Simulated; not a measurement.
**GW calculation of MgO**

System: MgO (P6₃/mmc, 4 atoms in the cell).
Method: G0W0 on HSE06, plane waves, PAW, no spin polarisation (unnamed code).

The structure derives from a Materials Project entry. The geometry comes from this level: r2SCAN. It belongs to a series of runs on one base structure; here: starting point. Figures and captions count atoms from 1; the log counts them from 0 in places.

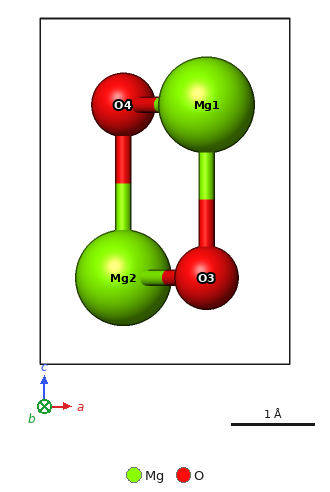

The structure as given in the input (ball-and-stick view of the cell of the calculation, along the b axis; atoms are numbered from 1 in the order of the input).

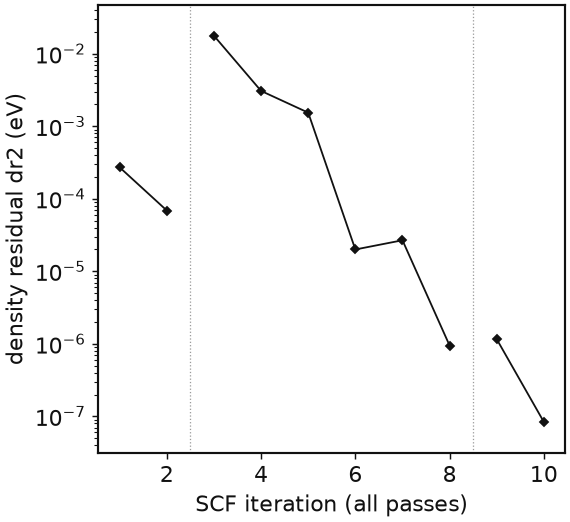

Convergence of the self-consistent field: density residual dr2 against the SCF iteration. The run starts with a semilocal functional; after that each stretch between dotted lines is one SCF of the hybrid functional between two exact rebuilds of the exchange operator by the outer loop. Early passes are stopped at a loose threshold. The passes take 2, 6 and 2 iterations.

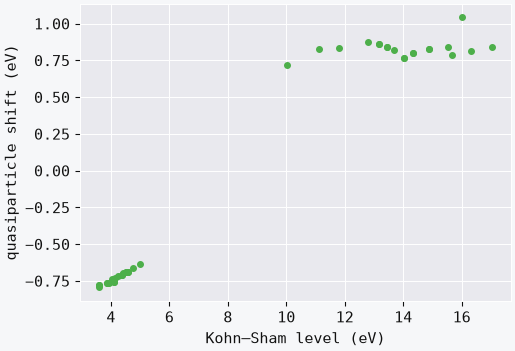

Quasiparticle corrections (linearised) against the Kohn–Sham levels, for the bands and k-points computed. On this mesh the gap goes from 5.05 to 6.39 eV.

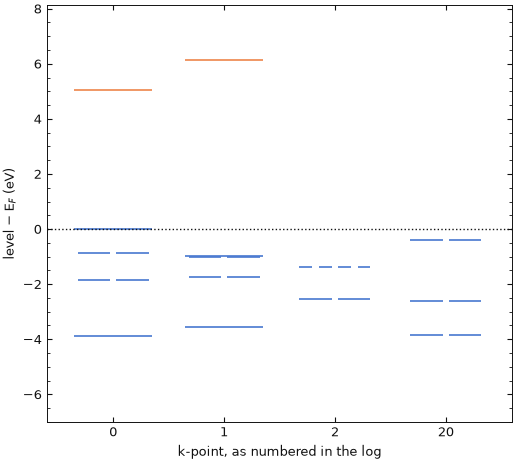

Kohn–Sham levels near the Fermi level (dotted) at the few k-points that the log prints; levels within 0.02 eV of each other stand side by side. Among these points the highest filled and lowest empty levels are 5.05 eV apart, which is the gap on the mesh.

The input that produced these results follows, with the program's output.

The input
```yaml
crystal:
  lattice:
    - [3.4840796111, 0.0, 0.0]
    - [-1.7420398056, 3.017301452, 0.0]
    - [0.0, 0.0, 4.1853171324]
  atoms:
    - { symbol: Mg, position: [0.6666666667, 0.3333333333, 0.75] }
    - { symbol: Mg, position: [0.3333333333, 0.6666666667, 0.25] }
    - { symbol: O, position: [0.6666666667, 0.3333333333, 0.25] }
    - { symbol: O, position: [0.3333333333, 0.6666666667, 0.75] }
kpoints:
  mp_grid: { grid: [6, 6, 4] }
hamiltonian:
  xc: hse06
scf:
  occupations: { method: fixed }
gw:
  n_empty_bands: 165
  ecut_chi: 140
  qp_bands: [v2, c2]
  qp_kpoints: band_edges
  screening: { model: contour_deformation }
```

Launched with:
```bash
dft run input.yaml --threads 2 --pin off --max-ram 3686MiB --backend cpu --events-out ev --progress --plain --runs-dir out
```

Output
```
Engine: dft, aarch64-unknown-linux-gnu
Pseudopotentials: kind: paw
Pseudopotential: Mg, paw, valence charge 10, recommended cutoff 420 eV (normal), Mg.paw
Pseudopotential: O, paw, valence charge 6, recommended cutoff 420 eV (normal), O.paw
Functional definition: HSE06
  parameter a = 0.25
  parameter omega = 0.11/bohr
  exchange = pbe_x - a*pbe_x_sr(omega) + a*exact_x_sr(omega)
  correlation = pbe_c
davidson cushion auto → on  (no smearing: the cushion is to keep the highest requested band from converging to the state above it; pin scf.eigensolver.cushion to override)
Crystal: 4 atoms, lattice volume = 43.998 Å³
Basis set: ecut = 420 eV, 823 PW (Γ)
Bands: 20, of which v1, the nominal top of the filled ones, is band 16 counted from 1 (15 counted from 0)
Symmetry: 24 space group operations
Space group: P63/mmc (ITA 194), of the structure as read, at distance tolerance 3.5e-5 Å
k-points: 21 of 144
Non-local potential: Mg, projectors of the file, l = 0: 3, l = 1: 2, l = 2: 1
Non-local potential: O, projectors of the file, l = 0: 2, l = 1: 2, l = 2: 1
PAW form: soft (Blöchl's): semilocal exchange-correlation on the pseudo side does not see the compensation charge
PAW frozen core: Mg, regenerated for the run's functional, and the local potential with it (the file was generated under x = pbe(κ = 0.804, μ = 0.2195149727645171), c = pbe(β = 0.06672455060314922))
PAW frozen core: O, regenerated for the run's functional, and the local potential with it (the file was generated under x = pbe(κ = 0.804, μ = 0.2195149727645171), c = pbe(β = 0.06672455060314922))
PAW one-centre angular grid: Mg, 110 points (default); XC on 96 Gauss nodes
PAW one-centre angular grid: O, 110 points (default); XC on 96 Gauss nodes
Initial density: superposition of atomic densities (neutral atoms: chi_scale 0, normalization atom), corrected by the library's trained network
Initial wavefunctions: pseudopotential atomic-orbital guess
Functional: x = pbe(κ = 0.804, μ = 0.2195149727645171), c = pbe(β = 0.06672455060314922), warm-up for x = pbe(κ = 0.804, μ = 0.2195149727645171) + 0.25 (exact − pbe) at short range (hse, ω = 0.20786987370883472 Å⁻¹), c = pbe(β = 0.06672455060314922); HSE06 as pw.x's `hse` composes it (authors' and Libxc's form: `xc: wpbeh`)
SCF iter   1: F=—  HF=-4988.119792 eV  |F-HF|=—  |Δ(HF+E_count)|=         —  Δρ=1.18e-3  dr2=2.71e-4  ethr=1.77e-3  ⟨swp⟩=2.0  Hψ=2825  notcnv=0
preconditioner: auto → none  [insulator: Δε(μ)=3.440 eV  Ē_g=15.030 eV  n_scr=20 (ndim 8)  ℏωp=22.4 eV  f_vac=0.058]
SCF iter   2: F=-4988.120053 eV  HF=-4988.119988 eV  |F-HF|=6.46e-5  |Δ(HF+E_count)|=   1.96e-4  Δρ=5.59e-4  dr2=6.89e-5  ethr=8.46e-7  ⟨swp⟩=4.8  Hψ=1236  notcnv=0  defer=4
SCF 1 stopped early in 2 iterations: F = -4988.120053 eV  dr2 = 6.89e-5
  greatest PAW one-centre occupation: 1.000 electrons in one spin orbital (limit 2), on the Mg atom at site 1 (counted from 0), in its partial waves of l = 0
Initial density: handed on by an earlier stage of this run
Initial wavefunctions: those handed on with the density
Functional: x = pbe(κ = 0.804, μ = 0.2195149727645171) + 0.25 (exact − pbe) at short range (hse, ω = 0.20786987370883472 Å⁻¹), c = pbe(β = 0.06672455060314922); HSE06 as pw.x's `hse` composes it (authors' and Libxc's form: `xc: wpbeh`)
Exchange kernel: α = 0.2500, screened, ω = 0.2079 Å⁻¹, Wigner–Seitz truncation, v(0) = 1043.1507 eV·Å³, q-mesh 6×6×4, nearest image of the exchange supercell L = 16.74 Å, pair-density grid 15×15×20, without the augmentation charges, whose exchange is taken in its separable form by FFT convolution over the k-point mesh (sized by the pseudopotential files, 24×24×30 at the most), smooth part of the exact exchange by density-matrix convolution
Frozen-core exchange: fock
SCF iter   1: F=—  HF=-4988.499942 eV  |F-HF|=—  |Δ(HF+E_count)|=         —  Δρ=7.40e-3  dr2=1.77e-2  ethr=2.15e-6  ⟨swp⟩=6.2  Hψ=1926  notcnv=0
preconditioner: auto → none  [insulator: Δε(μ)=5.042 eV  Ē_g=17.376 eV  n_scr=20 (ndim 8)  ℏωp=22.4 eV  f_vac=0.058]
SCF iter   2: F=—  HF=-4988.493912 eV  |F-HF|=—  |Δ(HF+E_count)|=   6.03e-3  Δρ=4.08e-3  dr2=3.07e-3  ethr=2.15e-6  ⟨swp⟩=4.0  Hψ=1432  notcnv=0
SCF iter   3: F=—  HF=-4988.500200 eV  |F-HF|=—  |Δ(HF+E_count)|=   6.29e-3  Δρ=1.70e-3  dr2=1.54e-3  ethr=2.15e-6  ⟨swp⟩=3.6  Hψ=1151  notcnv=0
iter 4 solved again at ethr=2.75e-8 eV; its pass at ethr=2.15e-6 eV (dr2=8.80e-6 eV) is discarded
SCF iter   4: F=—  HF=-4988.499768 eV  |F-HF|=—  |Δ(HF+E_count)|=   4.32e-4  Δρ=2.11e-4  dr2=2.00e-5  ethr=2.75e-8  ⟨swp⟩=3.1  Hψ=2220  notcnv=0
SCF iter   5: F=—  HF=-4988.499850 eV  |F-HF|=—  |Δ(HF+E_count)|=   8.21e-5  Δρ=2.35e-4  dr2=2.68e-5  ethr=2.75e-8  ⟨swp⟩=4.0  Hψ=1222  notcnv=0
SCF iter   6: F=-4988.499844 eV  HF=-4988.499844 eV  |F-HF|=1.95e-7  |Δ(HF+E_count)|=   6.70e-6  Δρ=2.90e-5  dr2=9.48e-7  ethr=2.75e-8  ⟨swp⟩=3.7  Hψ=1204  notcnv=0
SCF 2 stopped early in 6 iterations: F = -4988.499844 eV  dr2 = 9.48e-7
hybrid outer 1: dexx = +7.394e-3 eV, tail = 6.98e-5 eV
Exchange kernel: α = 0.2500, screened, ω = 0.2079 Å⁻¹, Wigner–Seitz truncation, v(0) = 1043.1507 eV·Å³, q-mesh 6×6×4, nearest image of the exchange supercell L = 16.74 Å, pair-density grid 15×15×20, without the augmentation charges, whose exchange is taken in its separable form by FFT convolution over the k-point mesh (sized by the pseudopotential files, 24×24×30 at the most), smooth part of the exact exchange by density-matrix convolution
Frozen-core exchange: fock
SCF iter   1: F=—  HF=-4988.499757 eV  |F-HF|=—  |Δ(HF+E_count)|=         —  Δρ=5.58e-5  dr2=1.16e-6  ethr=1.09e-6  ⟨swp⟩=2.2  Hψ=930  notcnv=0
preconditioner: auto → none  [insulator: Δε(μ)=5.047 eV  Ē_g=17.351 eV  n_scr=20 (ndim 8)  ℏωp=22.4 eV  f_vac=0.073]
iter 2 solved again at ethr=1.11e-10 eV; its pass at ethr=3.38e-9 eV (dr2=3.56e-8 eV) is discarded
SCF iter   2: F=-4988.499757 eV  HF=-4988.499757 eV  |F-HF|=3.52e-8  |Δ(HF+E_count)|=   1.38e-7  Δρ=1.50e-5  dr2=8.38e-8  ethr=1.11e-10  ⟨swp⟩=2.4  Hψ=2332  notcnv=0
SCF 3 converged in 2 iterations: F = -4988.499757 eV  dr2 = 8.38e-8
hybrid outer 2: dexx = +2.527e-7 eV, tail = 2.17e-7 eV, Δε = 1.95e-3 eV (about 2.26e-4 eV left of the loop's levels)
NSCF: frozen V_eff on 21 k-points
Exchange-term sweep: 0 of 21 (spin, k) points
Exchange-term sweep: 2 of 21 (spin, k) points
Exchange-term sweep: 3 of 21 (spin, k) points
Exchange-term sweep: 4 of 21 (spin, k) points
Exchange-term sweep: 5 of 21 (spin, k) points
Exchange-term sweep: 6 of 21 (spin, k) points
Exchange-term sweep: 7 of 21 (spin, k) points
Exchange-term sweep: 8 of 21 (spin, k) points
Exchange-term sweep: 9 of 21 (spin, k) points
Exchange-term sweep: 10 of 21 (spin, k) points
Exchange-term sweep: 11 of 21 (spin, k) points
Exchange-term sweep: 12 of 21 (spin, k) points
Exchange-term sweep: 13 of 21 (spin, k) points
Exchange-term sweep: 14 of 21 (spin, k) points
Exchange-term sweep: 15 of 21 (spin, k) points
Exchange-term sweep: 16 of 21 (spin, k) points
Exchange-term sweep: 17 of 21 (spin, k) points
Exchange-term sweep: 18 of 21 (spin, k) points
Exchange-term sweep: 19 of 21 (spin, k) points
Exchange-term sweep: 20 of 21 (spin, k) points
Exchange-term sweep: 21 of 21 (spin, k) points
G₀W₀ screening: q 1/21
G₀W₀ screening: q 2/21 (q-point 17)
G₀W₀ screening: q 3/21 (q-point 5)
G₀W₀ screening: q 4/21 (q-point 8)
G₀W₀ screening: q 5/21 (q-point 14)
G₀W₀ screening: q 6/21 (q-point 16)
G₀W₀ screening: q 7/21 (q-point 18)
G₀W₀ screening: q 8/21 (q-point 4)
G₀W₀ screening: q 9/21 (q-point 6)
G₀W₀ screening: q 10/21 (q-point 7)
G₀W₀ screening: q 11/21 (q-point 9)
G₀W₀ screening: q 12/21 (q-point 11)
G₀W₀ screening: q 13/21
G₀W₀ screening: q 14/21 (q-point 15)
G₀W₀ screening: q 15/21 (q-point 20)
G₀W₀ screening: q 16/21 (q-point 10)
G₀W₀ screening: q 17/21 (q-point 12)
G₀W₀ screening: q 18/21 (q-point 2)
G₀W₀ screening: q 19/21
G₀W₀ screening: q 20/21 (q-point 21)
G₀W₀ screening: q 21/21 (q-point 3)
G₀W₀ self-energy: k 1/10
G₀W₀ self-energy: k 2/10
G₀W₀ self-energy: k 3/10
G₀W₀ self-energy: k 4/10
G₀W₀ self-energy: k 5/10
G₀W₀ self-energy: k 6/10
G₀W₀ self-energy: k 7/10
G₀W₀ self-energy: k 8/10
G₀W₀ self-energy: k 9/10
G₀W₀ self-energy: k 10/10
hybrid SCF converged: 2 outer / 8 inner (+2 warm-up), last move |dexx| = 2.53e-7 eV, tail = 2.17e-7 eV
Stability not checked: this state was not tested for a lower state beside it, because the functional holds exact exchange (a hybrid, or Hartree-Fock), whose exchange loop this test does not read (fock_operator; see scf.lower_state_search)
Free energy (F): -4988.499757 eV
Frozen-core exchange: fock
Harris-Foulkes:  -4988.499757 eV  (|F-HF|=3.52e-8)
Internal energy: -4988.499757 eV  (E = F + TS)
E sigma→0 (E₀):  -4988.499757 eV
Fermi energy:    4.987325 eV
--- Per-component energies (eV) ---
  E_band       = -739.362271
  E_kinetic    = 512.636949
  E_local      = -3648.684468  (includes V_loc(G=0)·N_el)
  E_nonlocal   = 282.422704
  E_hartree    = 1302.157832
  E_xc         = -169.222207
  E_vxc        = -214.778411  (∫ρ·V_xc dr)
  E_exx        = -142.898366  (= α·E_x^exact, valence–valence)
  E_paw        = -797.818349  (= ΣΔE_a)
  E_vpaw       = 10.516676  (= ΣTr[D̂ρ^β])
  E_aug_tail   = 0.004945  (compensation charges beyond the density's cutoff)
  E_ewald      = -2326.975717
  E_core_change = -0.123082  (= ΣΔE_core)
  E_smearing   = -0.000000  (= −TS)
  E_closure    = -0.000000  (closes the sum)
  Σ components = -4988.499757   (vs F -4988.499757, Δ=-9.09e-13)
--- Band table (eV; the first three rows and the last of 21) ---
  k-point 0: bands = ["-71.5997", "-71.5871", "-36.5356", "-36.5152", "-36.5152", "-36.4881", "-36.4881", "-36.4600", "-13.4776", "-12.0147", "1.0970", "3.1292", "3.1292", "4.1363", "4.1363", "4.9873", "10.0335", "16.3250"]
  k-point 1: bands = ["-71.5978", "-71.5890", "-36.5255", "-36.5112", "-36.5112", "-36.4920", "-36.4920", "-36.4721", "-13.2592", "-12.2213", "1.4185", "3.2654", "3.2654", "3.9773", "3.9773", "4.0038", "11.1091", "15.2534"]
  k-point 2: bands = ["-71.5934", "-71.5934", "-36.5015", "-36.5015", "-36.5015", "-36.5015", "-36.4999", "-36.4999", "-12.7347", "-12.7347", "2.4465", "2.4465", "3.6102", "3.6102", "3.6102", "3.6102", "13.1649", "13.1649"]
  k-point 20: bands = ["-71.5926", "-71.5926", "-36.5462", "-36.5462", "-36.5113", "-36.5113", "-36.4690", "-36.4690", "-12.3761", "-12.3761", "1.1587", "1.1587", "2.3813", "2.3813", "4.5729", "4.5729", "14.8916", "14.8916"]
  guard bands above this table: 2 of the run's 20 bands. The solve was not asked for them (output.publish_guard_bands: true or output.eigenvalues: true publishes all)
--- G₀W₀: contour deformation, 6 samples at zero and on the imaginary axis and 2 off it, 144 q-points, 165 empty bands' worth ---
  eigenvalues of the whole cell's RPA ε∞ on this k-mesh (on a slab, of 1 + 4πα/V) = 2.4285, 2.4285, 2.4681; static W/v taken at q = 0 is 0.409227
  bands read: the sum over 181 bands ends inside a degenerate multiplet in 9 slots, whose members it reads at an even weight; the widest, k=2: bands 179 to 182 (counted from 1) at 3/4 each
  gw.qp_kpoints: band_edges: 10 of 21 stored k-points solved, in 1 pass; an edge of the gap read off the rows below is read off those points alone
    valence top: of the k-points left out ik 7 came nearest to being solved in a further pass, in band 16 (counted from 1, as in the quasiparticle table): it holds the edge there only if its correction is more favourable than any solved in that band by at least 0.548 eV; those differ by 0.142 eV
    conduction bottom: of the k-points left out ik 1 came nearest to being solved in a further pass, in band 17 (counted from 1, as in the quasiparticle table): it holds the edge there only if its correction is more favourable than any solved in that band by at least 1.076 eV; those differ by 0.153 eV
    ik  band        ε_KS         Σx   Σc(E_QP)       V_xc       Z   E_QP_lin       E_QP  E_QP is
     0    15      4.1363   -25.5086     3.7058   -21.0765  0.8090     3.4055     3.4100  root
     0    16      4.9873   -26.5149     3.7068   -22.1772  0.8118     4.3533     4.3564  root
     0    17     10.0335    -7.1344    -3.1363   -10.9858  0.8722    10.7510    10.7485  root
     0    18     16.3250    -5.3466    -3.8288    -9.9821  0.8703    17.1359    17.1316  root
     2    15      3.6102   -25.3794     3.8087   -20.7974  0.8059     2.8314     2.8368  root
     2    16      3.6102   -25.3794     3.8087   -20.7974  0.8059     2.8314     2.8368  root
     2    17     13.1649    -7.5819    -3.3501   -11.7860  0.8584    14.0234    14.0188  root
     2    18     13.1649    -7.5819    -3.3501   -11.7860  0.8584    14.0234    14.0188  root
     3    15      4.2488   -25.7397     3.7205   -21.3073  0.8089     3.5326     3.5369  root
     3    16      4.7491   -26.3011     3.7279   -21.9121  0.8111     4.0846     4.0881  root
     3    17     11.1040    -8.2570    -3.0853   -12.1644  0.8640    11.9296    11.9261  root
     3    18     17.0194    -5.4991    -3.8892   -10.2215  0.8656    17.8578    17.8527  root
     4    15      4.0313   -25.5953     3.7476   -21.1119  0.8080     3.2908     3.2955  root
     4    16      4.5031   -25.9620     3.7244   -21.5486  0.8101     3.8102     3.8141  root
     4    17     11.7964    -7.9880    -3.1630   -11.9827  0.8622    12.6320    12.6282  root
     4    18     15.5329    -6.3376    -3.6997   -10.8740  0.8552    16.3748    16.3695  root
     5    15      3.8624   -25.4594     3.7792   -20.9216  0.8074     3.0987     3.1039  root
     5    16      3.8624   -25.4594     3.7792   -20.9216  0.8074     3.0987     3.1039  root
     5    17     13.4383    -7.1847    -3.4010   -11.4242  0.8586    14.2813    14.2768  root
     5    18     13.4383    -7.1847    -3.4010   -11.4242  0.8586    14.2813    14.2768  root
     9    15      3.6050   -25.2326     3.8003   -20.6427  0.8075     2.8095     2.8153  root
     9    16      4.4265   -26.0707     3.7339   -21.6415  0.8092     3.7271     3.7311  root
     9    17     13.6913    -6.4509    -3.3896   -10.6546  0.8565    14.5098    14.5054  root
     9    18     16.0179    -7.9954    -3.8873   -12.9166  0.8559    17.0596    17.0518  root
    11    15      4.1232   -25.3125     3.7210   -20.8373  0.8096     3.3640     3.3690  root
    11    16      4.1232   -25.3125     3.7210   -20.8373  0.8096     3.3640     3.3690  root
    11    17     14.0262    -5.7499    -3.4848    -9.9968  0.8630    14.7920    14.7882  root
    11    18     14.0262    -5.7499    -3.4848    -9.9968  0.8630    14.7920    14.7882  root
    13    15      3.9206   -25.4066     3.7410   -20.9043  0.8082     3.1541     3.1592  root
    13    16      4.5339   -26.0036     3.7363   -21.5780  0.8100     3.8407     3.8446  root
    13    17     12.7993    -7.7511    -3.2872   -11.9058  0.8580    13.6715    13.6669  root
    13    18     15.6526    -5.6124    -3.6899   -10.0805  0.8560    16.4354    16.4308  root
    17    15      4.3907   -25.8534     3.7481   -21.3969  0.8093     3.6781     3.6823  root
    17    16      4.3907   -25.8534     3.7481   -21.3969  0.8093     3.6781     3.6823  root
    17    17     14.3395    -6.0479    -3.5056   -10.3482  0.8586    15.1384    15.1342  root
    17    18     14.3395    -6.0479    -3.5056   -10.3482  0.8586    15.1384    15.1342  root
    20    15      4.5729   -26.0809     3.7480   -21.6490  0.8095     3.8850     3.8889  root
    20    16      4.5729   -26.0809     3.7480   -21.6490  0.8095     3.8850     3.8889  root
    20    17     14.8916    -6.1671    -3.5383   -10.5274  0.8524    15.7185    15.7135  root
    20    18     14.8916    -6.1671    -3.5383   -10.5274  0.8524    15.7185    15.7135  root
```

Results in brief

```json
{"quantity": "outcome", "value": "converged"}
{"quantity": "space group (tolerance 0.01 Å)", "value": "P6₃/mmc (194)"}
{"quantity": "electrons treated", "value": "32"}
{"quantity": "free energy", "value": "−4988.4998 eV"}
{"quantity": "Fermi energy", "value": "4.987 eV"}
{"quantity": "gap on the k-point mesh", "value": "5.05 eV"}
{"quantity": "quasiparticle gap on the mesh", "value": "6.39 eV"}
{"quantity": "hardware", "value": "2 threads of Arm Neoverse V1, 24 GiB of memory available, shared host"}
{"quantity": "wall time", "value": "3.4 min (CPU time 6.1 min)"}
{"quantity": "peak memory", "value": "0.94 GiB"}
```

Remarks

The GW levels are not extrapolated in basis or mesh.
